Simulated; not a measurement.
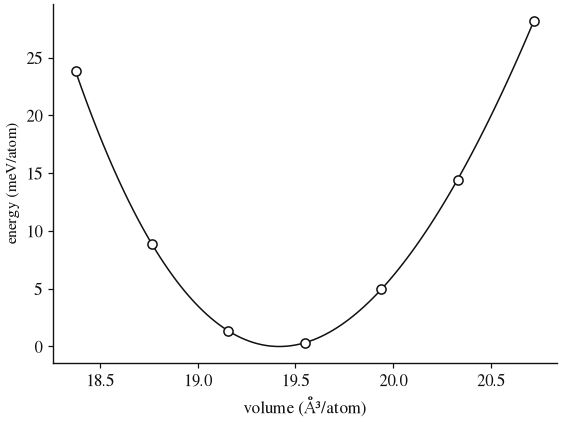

The figure shows the energy against volume.

Calculation: plane-wave DFT, no spin polarisation; energies at scaled volumes of the given cell, shape and fractions fixed, counted from the fit's minimum, third-order Birch-Murnaghan fit. Level: PBE.

Q: For which of these solids was it computed?
A. Au, P-1 (No. 2)
B. MgS, Fm-3m (No. 225)
C. AlAs, F-43m (No. 216)

A: A, Au: energy from 0.33 meV/atom to 28.21 meV/atom, V0 19.42 Å³/atom, B0 120 GPa. The others give: MgS, energy from 0.09 meV/atom to 25.88 meV/atom, V0 17.88 Å³/atom, B0 74 GPa; AlAs, energy from 0.07 meV/atom to 50.31 meV/atom, V0 23.49 Å³/atom, B0 67.3 GPa.

For Au, limits of the calculation: spin-orbit coupling left out, heavy elements; shape and atomic fractions are frozen while scaling, which makes layered, chain and framework solids too stiff.

Timing: 3 timed runs behind this (PBE equation of state; inputs of 2 atoms) took 6.5 to 42 s of wall time each, on 1 to 2 threads of various Arm Neoverse and Intel Xeon processors. The hosts were shared with other jobs. The program was a development build.
